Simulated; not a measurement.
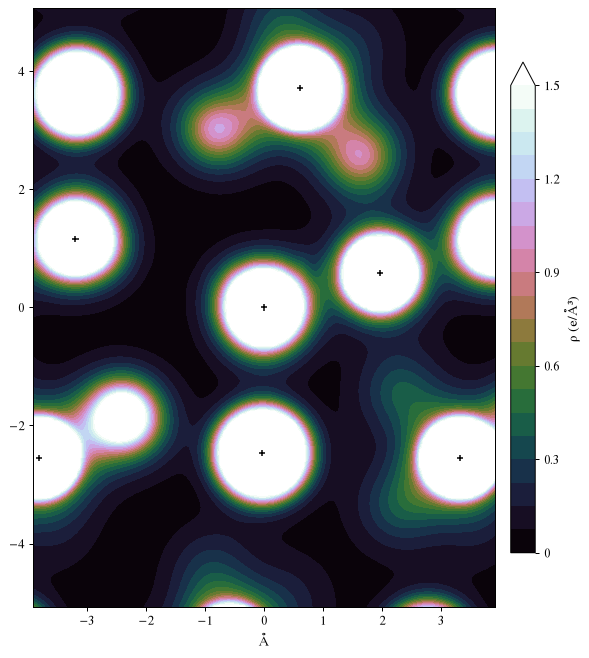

The valence pseudo-density on a plane through atoms (crosses mark nuclei in the plane).

The calculation used DFT, PBE, plane-wave PAW, default files, scalar-relativistic.

Candidates:
A. SiO2, a = 4.96 Å, b = 8.74 Å, c = 8.68 Å, α = 90.00°, β = 90.00°, γ = 90.00°. Space group Pnnm; a structure from a database of computed crystals, not necessarily the ambient phase; computed pressure about 4 GPa in this cell.
B. Si3N4, a = 7.59 Å, b = 7.59 Å, c = 2.90 Å, α = 90.00°, β = 90.00°, γ = 120.00°. Space group P6₃/m; computed pressure about 6 GPa in this cell.
C. Ca2ZnAs2H4O10, a = 5.68 Å, b = 5.95 Å, c = 7.13 Å, α = 108.61°, β = 97.23°, γ = 109.64°. Space group P-1; a structure from a database of computed crystals, not necessarily the ambient phase; not relaxed (largest force 0.3 eV/Å).

Question: Which system is this?

Answer: Candidate C: Ca2ZnAs2H4O10 on the (110) plane of the conventional cell, which holds Ca, Zn, As and O. Zn–O (2.06 Å): ρ at the midpoint is about 0.49 e/Å³.

Cost: 3 timed runs behind this (inputs of 14 to 24 atoms) needed 45 s to 3.6 min of wall time each, on one thread of AMD EPYC 9R14 (Zen 4) or Intel Xeon Platinum 8175M (Skylake/Cascade Lake). The hosts were shared with other jobs. The program was a development build.
